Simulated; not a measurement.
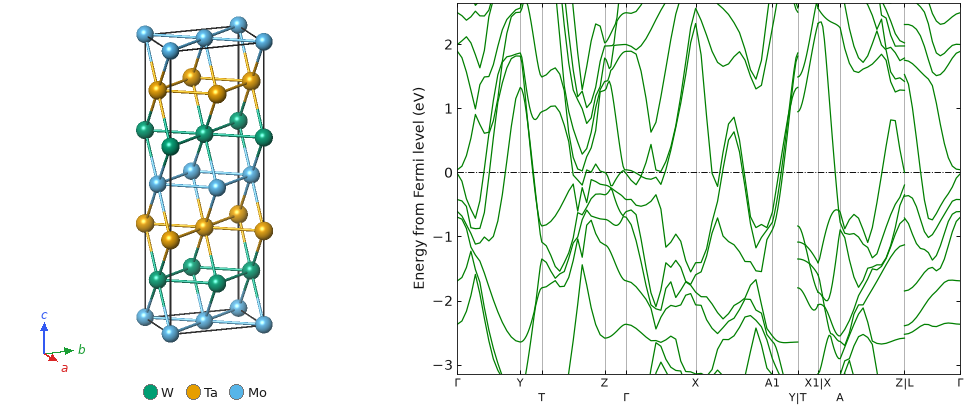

Band structure, beside the structure. Energies are counted from the Fermi level.

System: TaWMo, space group Fmm2, 3 atoms in the primitive cell; a = 7.13 Å, b = 6.94 Å, c = 2.82 Å, α = 82.31°, β = 74.62°, γ = 23.07°.

Computed with an electronic-structure code: PBEsol, built-in PAW, no spin polarisation, no spin-orbit coupling, 9×9×9 k mesh, 420 eV cutoff, Fermi-Dirac smearing of 0.05 eV.

Metal, semiconductor or insulator?

Answer. A metal: bands cross the Fermi level along this path.

Spin-orbit coupling is left out, which matters for W and Ta. The PAW data sets were made with another functional. The k mesh is thin for a metal, so its Fermi level is uncertain. The cell is under a strain of +1 % (biaxial). The cell is at −10 GPa in this functional. The cell comes from a database of computed structures, and whether it is the stable form of this composition wasn't checked. Bands are joined in order of energy, so crossings between the computed points show as kinks or gaps. In reduced coordinates of the cell that was run, Y is (0.5, 0, 0.5), T is (1, 0.5, 0.5), Z is (0.5, 0.5, 0), X is (0, 0.387, 0.387), A1 is (0.5, 0.142, 0.642), X1 is (1, 0.613, 0.613), A is (0.5, 0.858, 0.358) and L is (0.5, 0.5, 0.5).

Time and hardware: the PBEsol band structure behind this (3 atoms in its input) took 22 s (wall time) on 2 threads of Arm Neoverse V1, with a peak memory of 0.49 GiB. Launch command: `dft run input.yaml --threads 2 --pin off --max-ram 5632MiB --backend cpu --events-out ev --progress --plain --runs-dir out`. The host was shared, so the time is rough. The program was a development build.
